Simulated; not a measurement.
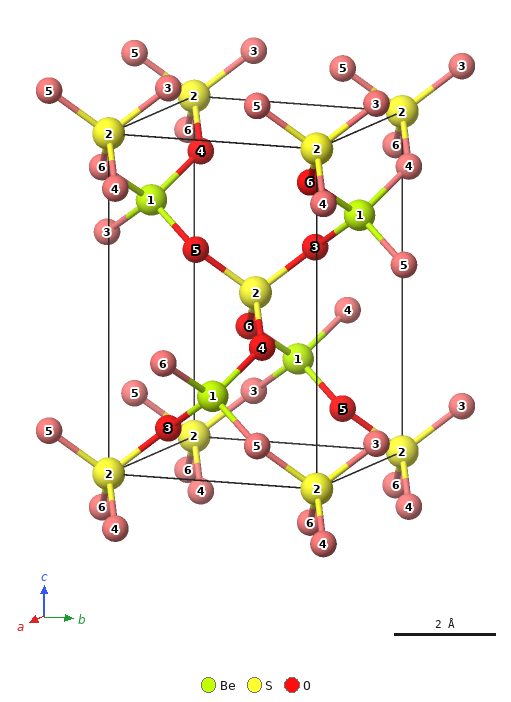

Figure 1. The input geometry (ball-and-stick view of the cell 2 times as large as that of the calculation, set on its symmetry axes, seen slightly off an axis; neighbours outside the cell are drawn fainter; atoms are numbered from 1 in the order of the input). Near neighbours in the crystal (not all of them lie inside the picture): Be has 4 O at 1.56 Å; S has 4 O at 1.50 Å; O has 1 Be at 1.56 Å and 1 S at 1.50 Å.

Geometry relaxation, with input and output: BeSO$_{4}$ (part 1 of 2)

- system: BeSO$_{4}$ (I-4, 6 atoms in the cell)
- method: DFT r2SCAN, scalar-relativistic, plane waves, PAW, no spin polarisation

The structure derives from an entry of the Crystallography Open Database. Figures and captions count atoms from 1; the log counts them from 0 in places.

## Input
```yaml
crystal:
  lattice:
    - [-2.245, 2.245, 3.45]
    - [2.245, -2.245, 3.45]
    - [2.245, 2.245, -3.45]
  atoms:
    - { symbol: Be, position: [0.75, 0.25, 0.5] }
    - { symbol: S, position: [0.0, 0.0, 0.0] }
    - { symbol: O, position: [0.364, 0.002, 0.106] }
    - { symbol: O, position: [0.998, 0.104, 0.362] }
    - { symbol: O, position: [0.896, 0.258, 0.894] }
    - { symbol: O, position: [0.742, 0.636, 0.638] }
basis:
  ecutwfc: 500
kpoints:
  mp_grid: { grid: [6, 6, 6] }
hamiltonian:
  xc: r2scan
scf:
  occupations: { method: gaussian, width: 0.1 }
output:
  forces: true
  stress: true
  eigenvalues: true
relax:
  adjacent_minimum: "off"
  f_tol: 0.05
  max_steps: 80
  cell: { stress_tol: 0.5 }
```

Hardware: 1 thread of Arm Neoverse V2, 112 GiB of memory available, shared host.

Run as:
```bash
dft run input.yaml --threads 1 --pin off --max-ram 2560MiB --backend cpu --events-out ev --progress --plain --runs-dir out
```

## The program's output
```
Engine: dft, aarch64-unknown-linux-gnu
Pseudopotentials: kind: paw
Pseudopotential: Be, paw, valence charge 2, recommended cutoff 500 eV (meta_gga), Be.paw
Pseudopotential: S, paw, valence charge 6, recommended cutoff 500 eV (meta_gga), S.paw
Pseudopotential: O, paw, valence charge 6, recommended cutoff 500 eV (meta_gga), O.paw
Functional definition: r2SCAN
  parameter k0 = 0.174
  parameter k1 = 0.065
  parameter a1 = 4.9479
  exchange = r2scan_x(k0 = k0, k1 = k1, a1 = a1)
  correlation = r2scan_c
Crystal: 6 atoms, lattice volume = 69.552 Å³
Basis set: ecut = 500 eV, 1769 PW (Γ), exchange–correlation on 144×144×144 points (64 copies of the dense FFT grid, shifted against one another)
Bands: 22, of which v1, the nominal top of the filled ones, is band 16 counted from 1 (15 counted from 0)
Symmetry: 4 space group operations
Space group: I-4 (ITA 82), of the structure as read, at distance tolerance 4.1e-5 Å
k-points: 36 of 216 (time reversal used)
Non-local potential: Be, projectors of the file, l = 0: 2, l = 1: 2, l = 2: 1
Non-local potential: S, projectors of the file, l = 0: 2, l = 1: 2, l = 2: 2
Non-local potential: O, projectors of the file, l = 0: 2, l = 1: 2, l = 2: 1
PAW form: soft (Blöchl's): semilocal exchange-correlation on the pseudo side does not see the compensation charge
PAW frozen core: Be, regenerated for the run's functional (the file was generated under x = pbe(κ = 0.804, μ = 0.2195149727645171), c = pbe(β = 0.06672455060314922))
PAW frozen core: S, regenerated for the run's functional (the file was generated under x = pbe(κ = 0.804, μ = 0.2195149727645171), c = pbe(β = 0.06672455060314922))
PAW frozen core: O, regenerated for the run's functional (the file was generated under x = pbe(κ = 0.804, μ = 0.2195149727645171), c = pbe(β = 0.06672455060314922))
PAW one-centre angular grid: Be, 302 points (default); XC on 255 of its mesh's 2635 points in the sphere
PAW one-centre angular grid: S, 302 points (default); XC on 160 Gauss nodes
PAW one-centre angular grid: O, 302 points (default); XC on 160 Gauss nodes
Initial density: superposition of atomic densities (neutral atoms: chi_scale 0, normalization atom), corrected by the library's trained network
Initial wavefunctions: pseudopotential atomic-orbital guess
Functional: x = r2scan, c = r2scan; τ floored in thin density (d = 2e-4 eV/Å³)
SCF iter   1: F=—  HF=-3274.506062 eV  |F-HF|=—  |Δ(HF+E_count)|=         —  Δρ=9.16e-3  dr2=6.27e-2  dr2_τ=6.10e-1  ethr=1.77e-3  ⟨swp⟩=7.0  Hψ=4923  notcnv=0
preconditioner: auto → none  [insulator: Δε(μ)=7.651 eV  Ē_g=18.557 eV  σ=0.100 eV  W_gap=1.00  n_scr=14 (ndim 8)  ℏωp=25.2 eV  f_vac=0.182  D(μ)=0.00/eV (n_scr^D=0)  ε∞_Penn≈2.8]
SCF iter   2: F=—  HF=-3274.682229 eV  |F-HF|=—  |Δ(HF+E_count)|=   1.76e-1  Δρ=5.20e-3  dr2=8.44e-3  dr2_τ=2.83e-3  ethr=1.96e-4  ⟨swp⟩=2.0  Hψ=1817  notcnv=0  defer=50
SCF iter   3: F=—  HF=-3274.683337 eV  |F-HF|=—  |Δ(HF+E_count)|=   1.11e-3  Δρ=2.34e-3  dr2=1.53e-3  dr2_τ=1.67e-4  ethr=2.64e-5  ⟨swp⟩=2.8  Hψ=1394  notcnv=0  defer=50
SCF iter   4: F=—  HF=-3274.681988 eV  |F-HF|=—  |Δ(HF+E_count)|=   1.35e-3  Δρ=5.63e-4  dr2=6.03e-5  dr2_τ=1.58e-5  ethr=4.77e-6  ⟨swp⟩=3.0  Hψ=1362  notcnv=0  defer=50
SCF iter   5: F=—  HF=-3274.682057 eV  |F-HF|=—  |Δ(HF+E_count)|=   6.88e-5  Δρ=1.01e-4  dr2=3.35e-6  dr2_τ=6.16e-7  ethr=1.88e-7  ⟨swp⟩=2.0  Hψ=1138  notcnv=0  defer=50
SCF iter   6: F=—  HF=-3274.682063 eV  |F-HF|=—  |Δ(HF+E_count)|=   5.84e-6  Δρ=2.50e-5  dr2=1.00e-7  dr2_τ=2.65e-8  ethr=1.05e-8  ⟨swp⟩=2.6  Hψ=1367  notcnv=0  defer=50
SCF iter   7: F=-3274.682063 eV  HF=-3274.682063 eV  |F-HF|=6.61e-9  |Δ(HF+E_count)|=   6.11e-7  Δρ=3.38e-6  dr2=2.44e-9  dr2_τ=6.85e-10  ethr=3.13e-10  ⟨swp⟩=9.5  Hψ=3827  notcnv=0
SCF 1 converged in 7 iterations: F = -3274.682063 eV  dr2 = 2.44e-9
  greatest PAW one-centre occupation: 0.878 electrons in one spin orbital (limit 2), on the O atom at site 5 (counted from 0), in its partial waves of l = 0
relax step   1: F+E_penalty+E_count = -3274.68206347 eV  Δ(F+E_penalty+E_count) = +0.000e0 eV  max|allowed force component| = 1.977e0 eV/Å  Δτ_max = 0.0000 Å  P = -0.896 GPa  Ω = 69.552 Å³  (7 SCF iters, dr2 threshold 1.00e-7 eV, accepted)
Crystal: 6 atoms, lattice volume = 70.456 Å³
Basis set: ecut = 500 eV, 1801 PW (Γ), exchange–correlation on 144×144×144 points (64 copies of the dense FFT grid, shifted against one another)
Initial density: handed on by an earlier stage of this run
Initial wavefunctions: those handed on with the density
iter 1 solved again at ethr=1.08e-4 eV; its pass at ethr=3.10e-3 eV (dr2=3.47e-2 eV) is discarded
SCF iter   1: F=—  HF=-3274.840690 eV  |F-HF|=—  |Δ(HF+E_count)|=         —  Δρ=7.28e-3  dr2=3.63e-2  dr2_τ=1.11e-1  ethr=1.08e-4  ⟨swp⟩=1.0  Hψ=4571  notcnv=0
preconditioner: auto → none  [insulator: Δε(μ)=7.685 eV  Ē_g=18.573 eV  σ=0.100 eV  W_gap=1.00  n_scr=14 (ndim 8)  ℏωp=25.0 eV  f_vac=0.190  D(μ)=0.00/eV (n_scr^D=0)  ε∞_Penn≈2.8]
SCF iter   2: F=—  HF=-3274.847814 eV  |F-HF|=—  |Δ(HF+E_count)|=   7.12e-3  Δρ=2.94e-3  dr2=2.87e-3  dr2_τ=7.24e-4  ethr=1.08e-4  ⟨swp⟩=2.0  Hψ=1403  notcnv=0
SCF iter   3: F=—  HF=-3274.847423 eV  |F-HF|=—  |Δ(HF+E_count)|=   3.91e-4  Δρ=1.45e-3  dr2=3.48e-4  dr2_τ=9.72e-5  ethr=8.98e-6  ⟨swp⟩=2.1  Hψ=1174  notcnv=0
SCF iter   4: F=—  HF=-3274.847544 eV  |F-HF|=—  |Δ(HF+E_count)|=   1.21e-4  Δρ=6.04e-4  dr2=5.20e-5  dr2_τ=1.03e-5  ethr=1.09e-6  ⟨swp⟩=2.5  Hψ=1300  notcnv=0
SCF iter   5: F=—  HF=-3274.847570 eV  |F-HF|=—  |Δ(HF+E_count)|=   2.55e-5  Δρ=1.42e-4  dr2=2.12e-6  dr2_τ=5.19e-7  ethr=1.63e-7  ⟨swp⟩=2.9  Hψ=1542  notcnv=0
SCF iter   6: F=-3274.847572 eV  HF=-3274.847572 eV  |F-HF|=2.40e-8  |Δ(HF+E_count)|=   2.85e-6  Δρ=1.24e-5  dr2=2.33e-8  dr2_τ=5.28e-9  ethr=1.87e-9  ⟨swp⟩=6.2  Hψ=3690  notcnv=0
SCF 2 converged in 6 iterations: F = -3274.847572 eV  dr2 = 2.33e-8
  greatest PAW one-centre occupation: 0.877 electrons in one spin orbital (limit 2), on the O atom at site 5 (counted from 0), in its partial waves of l = 0
relax step   2: F+E_penalty+E_count = -3274.84757239 eV  Δ(F+E_penalty+E_count) = -1.655e-1 eV  max|allowed force component| = 1.219e0 eV/Å  Δτ_max = 0.0229 Å  P = -0.922 GPa  Ω = 70.456 Å³  energy of the carried Pulay correction = -4.173e-4 eV  (6 SCF iters, dr2 threshold 6.00e-7 eV, accepted)
Crystal: 6 atoms, lattice volume = 71.080 Å³
iter 1 solved again at ethr=1.85e-4 eV; its pass at ethr=3.10e-3 eV (dr2=5.93e-2 eV) is discarded
SCF iter   1: F=—  HF=-3274.922990 eV  |F-HF|=—  |Δ(HF+E_count)|=         —  Δρ=1.01e-2  dr2=6.24e-2  dr2_τ=2.87e-1  ethr=1.85e-4  ⟨swp⟩=1.0  Hψ=4523  notcnv=0
preconditioner: auto → none  [insulator: Δε(μ)=7.863 eV  Ē_g=18.831 eV  σ=0.100 eV  W_gap=1.00  n_scr=14 (ndim 8)  ℏωp=24.9 eV  f_vac=0.190  D(μ)=0.00/eV (n_scr^D=0)  ε∞_Penn≈2.8]
SCF iter   2: F=—  HF=-3274.946507 eV  |F-HF|=—  |Δ(HF+E_count)|=   2.35e-2  Δρ=3.95e-3  dr2=4.30e-3  dr2_τ=1.10e-3  ethr=1.85e-4  ⟨swp⟩=2.0  Hψ=1405  notcnv=0
SCF iter   3: F=—  HF=-3274.946279 eV  |F-HF|=—  |Δ(HF+E_count)|=   2.27e-4  Δρ=1.94e-3  dr2=5.77e-4  dr2_τ=1.75e-4  ethr=1.34e-5  ⟨swp⟩=2.4  Hψ=1295  notcnv=0
SCF iter   4: F=—  HF=-3274.946540 eV  |F-HF|=—  |Δ(HF+E_count)|=   2.60e-4  Δρ=8.85e-4  dr2=1.43e-4  dr2_τ=2.34e-5  ethr=1.80e-6  ⟨swp⟩=2.3  Hψ=1275  notcnv=0
SCF iter   5: F=—  HF=-3274.946575 eV  |F-HF|=—  |Δ(HF+E_count)|=   3.58e-5  Δρ=2.44e-4  dr2=6.78e-6  dr2_τ=1.58e-6  ethr=4.46e-7  ⟨swp⟩=2.8  Hψ=1481  notcnv=0
SCF iter   6: F=-3274.946583 eV  HF=-3274.946583 eV  |F-HF|=1.17e-7  |Δ(HF+E_count)|=   7.87e-6  Δρ=2.85e-5  dr2=1.15e-7  dr2_τ=2.28e-8  ethr=1.87e-9  ⟨swp⟩=4.2  Hψ=4136  notcnv=0
SCF 3 converged in 6 iterations: F = -3274.946583 eV  dr2 = 1.15e-7
relax step   3: F+E_penalty+E_count = -3274.94658330 eV  Δ(F+E_penalty+E_count) = -9.901e-2 eV  max|allowed force component| = 2.723e-1 eV/Å  Δτ_max = 0.0379 Å  P = +0.600 GPa  Ω = 71.080 Å³  energy of the carried Pulay correction = -7.025e-4 eV  (6 SCF iters, dr2 threshold 6.00e-7 eV, accepted)
Crystal: 6 atoms, lattice volume = 71.071 Å³
iter 1 solved again at ethr=4.04e-6 eV; its pass at ethr=3.10e-3 eV (dr2=1.29e-3 eV) is discarded
SCF iter   1: F=—  HF=-3274.954470 eV  |F-HF|=—  |Δ(HF+E_count)|=         —  Δρ=2.02e-3  dr2=1.50e-3  dr2_τ=1.85e-2  ethr=4.04e-6  ⟨swp⟩=2.7  Hψ=4764  notcnv=0
preconditioner: auto → none  [insulator: Δε(μ)=7.870 eV  Ē_g=18.831 eV  σ=0.100 eV  W_gap=1.00  n_scr=14 (ndim 8)  ℏωp=24.9 eV  f_vac=0.187  D(μ)=0.00/eV (n_scr^D=0)  ε∞_Penn≈2.8]
SCF iter   2: F=—  HF=-3274.955323 eV  |F-HF|=—  |Δ(HF+E_count)|=   8.53e-4  Δρ=9.18e-4  dr2=2.03e-4  dr2_τ=2.39e-5  ethr=4.04e-6  ⟨swp⟩=2.0  Hψ=1561  notcnv=0
SCF iter   3: F=—  HF=-3274.955322 eV  |F-HF|=—  |Δ(HF+E_count)|=   1.72e-6  Δρ=2.12e-4  dr2=1.23e-5  dr2_τ=2.45e-6  ethr=6.33e-7  ⟨swp⟩=2.0  Hψ=1224  notcnv=0
SCF iter   4: F=—  HF=-3274.955322 eV  |F-HF|=—  |Δ(HF+E_count)|=   1.56e-7  Δρ=9.39e-5  dr2=1.87e-6  dr2_τ=3.80e-7  ethr=3.84e-8  ⟨swp⟩=2.0  Hψ=1241  notcnv=0
SCF iter   5: F=-3274.955322 eV  HF=-3274.955322 eV  |F-HF|=2.72e-8  |Δ(HF+E_count)|=   4.19e-7  Δρ=3.83e-5  dr2=3.17e-7  dr2_τ=4.93e-8  ethr=1.87e-9  ⟨swp⟩=6.5  Hψ=3781  notcnv=0
SCF 4 converged in 5 iterations: F = -3274.955322 eV  dr2 = 3.17e-7
relax step   4: F+E_penalty+E_count = -3274.95532207 eV  Δ(F+E_penalty+E_count) = -8.739e-3 eV  max|allowed force component| = 1.765e-1 eV/Å  Δτ_max = 0.0100 Å  P = +0.044 GPa  Ω = 71.071 Å³  energy of the carried Pulay correction = -6.984e-4 eV  (5 SCF iters, dr2 threshold 6.00e-7 eV, accepted)
Crystal: 6 atoms, lattice volume = 70.274 Å³
iter 1 solved again at ethr=1.48e-5 eV; its pass at ethr=3.10e-3 eV (dr2=4.74e-3 eV) is discarded
SCF iter   1: F=—  HF=-3274.964390 eV  |F-HF|=—  |Δ(HF+E_count)|=         —  Δρ=3.59e-3  dr2=4.75e-3  dr2_τ=4.74e-2  ethr=1.48e-5  ⟨swp⟩=1.5  Hψ=4440  notcnv=0
preconditioner: auto → none  [insulator: Δε(μ)=7.906 eV  Ē_g=18.866 eV  σ=0.100 eV  W_gap=1.00  n_scr=14 (ndim 8)  ℏωp=25.1 eV  f_vac=0.177  D(μ)=0.00/eV (n_scr^D=0)  ε∞_Penn≈2.8]
SCF iter   2: F=—  HF=-3274.961431 eV  |F-HF|=—  |Δ(HF+E_count)|=   2.96e-3  Δρ=1.78e-3  dr2=6.84e-4  dr2_τ=1.08e-4  ethr=1.48e-5  ⟨swp⟩=2.0  Hψ=1548  notcnv=0
SCF iter   3: F=—  HF=-3274.961457 eV  |F-HF|=—  |Δ(HF+E_count)|=   2.69e-5  Δρ=6.56e-4  dr2=1.39e-4  dr2_τ=3.01e-5  ethr=2.14e-6  ⟨swp⟩=2.6  Hψ=1454  notcnv=0
SCF iter   4: F=—  HF=-3274.961450 eV  |F-HF|=—  |Δ(HF+E_count)|=   6.97e-6  Δρ=1.90e-4  dr2=5.78e-6  dr2_τ=1.04e-6  ethr=4.34e-7  ⟨swp⟩=2.2  Hψ=1198  notcnv=0
SCF iter   5: F=-3274.961454 eV  HF=-3274.961453 eV  |F-HF|=1.06e-7  |Δ(HF+E_count)|=   2.95e-6  Δρ=3.78e-5  dr2=3.21e-7  dr2_τ=6.63e-8  ethr=1.87e-9  ⟨swp⟩=4.9  Hψ=4036  notcnv=0
SCF 5 converged in 5 iterations: F = -3274.961454 eV  dr2 = 3.21e-7
  greatest PAW one-centre occupation: 0.877 electrons in one spin orbital (limit 2), on the O atom at site 3 (counted from 0), in its partial waves of l = 0
relax step   5: F+E_penalty+E_count = -3274.96145354 eV  Δ(F+E_penalty+E_count) = -6.131e-3 eV  max|allowed force component| = 2.524e-2 eV/Å  Δτ_max = 0.0159 Å  P = +0.042 GPa  Ω = 70.274 Å³  energy of the carried Pulay correction = -3.338e-4 eV  (5 SCF iters, dr2 threshold 6.00e-7 eV, accepted)
Initial wavefunctions: pseudopotential atomic-orbital guess (no wavefunctions were taken with the density)
iter 1 solved again at ethr=3.22e-7 eV; its pass at ethr=3.10e-3 eV (dr2=1.03e-4 eV) is discarded
SCF iter   1: F=—  HF=-3274.961653 eV  |F-HF|=—  |Δ(HF+E_count)|=         —  Δρ=1.43e-4  dr2=6.51e-7  dr2_τ=2.89e-7  ethr=3.22e-7  ⟨swp⟩=3.4  Hψ=7146  notcnv=0
preconditioner: auto → none  [insulator: Δε(μ)=7.879 eV  Ē_g=18.839 eV  σ=0.100 eV  W_gap=1.00  n_scr=14 (ndim 8)  ℏωp=25.1 eV  f_vac=0.179  D(μ)=0.00/eV (n_scr^D=0)  ε∞_Penn≈2.8]
SCF iter   2: F=—  HF=-3274.961803 eV  |F-HF|=—  |Δ(HF+E_count)|=   1.50e-4  Δρ=7.16e-5  dr2=1.37e-7  dr2_τ=1.96e-6  ethr=2.03e-9  ⟨swp⟩=2.1  Hψ=1306  notcnv=0
SCF iter   3: F=—  HF=-3274.961798 eV  |F-HF|=—  |Δ(HF+E_count)|=   4.52e-6  Δρ=1.07e-5  dr2=1.69e-8  dr2_τ=3.54e-8  ethr=4.27e-10  ⟨swp⟩=2.0  Hψ=1286  notcnv=0
SCF iter   4: F=-3274.961798 eV  HF=-3274.961798 eV  |F-HF|=4.61e-10  |Δ(HF+E_count)|=   9.62e-8  Δρ=1.26e-6  dr2=4.73e-10  dr2_τ=3.02e-10  ethr=1.87e-11  ⟨swp⟩=6.9  Hψ=3654  notcnv=0
SCF 6 converged in 4 iterations: F = -3274.961798 eV  dr2 = 4.73e-10
relax step   6: F+E_penalty+E_count = -3274.96179827 eV  Δ(F+E_penalty+E_count) = -3.447e-4 eV  max|allowed force component| = 2.509e-2 eV/Å  Δτ_max = 0.0000 Å  P = +0.035 GPa  Ω = 70.274 Å³  stress off target by 6.87e-2 GPa  SCF on the basis re-selected at this cell (its energy is not comparable with the rows above)  (4 SCF iters)
```

Time and hardware: the r2SCAN cell relaxation behind this (6 atoms in its input) took 88 s on one thread of Arm Neoverse V2. The machine was shared, and the program was a development build.
